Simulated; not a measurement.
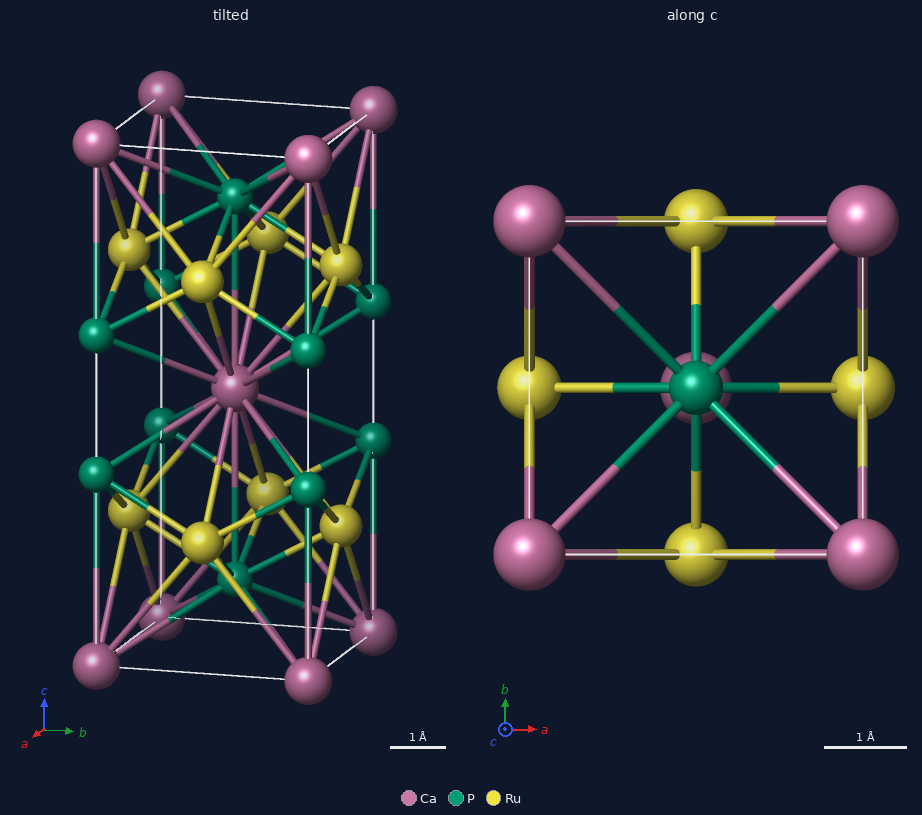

This ball-and-stick model is shown slightly off an axis and along the c axis. One conventional unit cell is outlined, and atoms on its boundary appear in each equivalent place.

CaP₂Ru₂, ThCr₂Si₂ type, space group I4/mmm (No. 139), a = 4.070 Å, b = 4.070 Å, c = 9.861 Å, α = 90.00°, β = 90.00°, γ = 90.00°. Starting structure: a structure listed in the Materials Project. Earlier steps of the study may have refined or changed the cell and positions. A calculation with the program used it as input.

This one geometry was computed with an electronic-structure code (DFT, plane waves, PAW) at four levels of theory: PBE, PBE with spin-orbit coupling, LDA and r2SCAN.

Which level gives the highest pressure at this volume, and what does that say about its equilibrium volume?

Highest: PBE (0.0 GPa) and PBE with spin-orbit coupling (0.0 GPa), which points to the largest equilibrium volume. Lowest, with the smallest volume: LDA (-8.7 GPa). Levels within 0.5 GPa of each other can't be told apart.

How does the band gap change with the level of theory?

All levels give a metal.

Collect the results in a table.

| level | cutoff (eV) | k-mesh of the run's cell | gap (eV) | pressure (GPa) |
| --- | --- | --- | --- | --- |
| PBE | 420 | 12×12×12 | metal | 0.0 |
| PBE with spin-orbit coupling | 420 | 12×12×12 | metal | 0.0 |
| LDA | 420 | 12×12×12 | metal | -8.7 |
| r2SCAN | 500 | 12×12×12 | metal | -2.9 |

Gaps are taken on the k-mesh, the band path or extra points of each run.

Wall time of the runs with 5 atoms in the input: LDA single point, 71 s; PBE single point, 75 s; r2SCAN single point, 1.9 min; PBE single point with spin-orbit coupling, 3.3 min. They ran on 2 threads of Arm Neoverse V1. The times give a sense of scale, and aren't a controlled comparison. The hosts were shared, so the times are rough. The program was a development build.
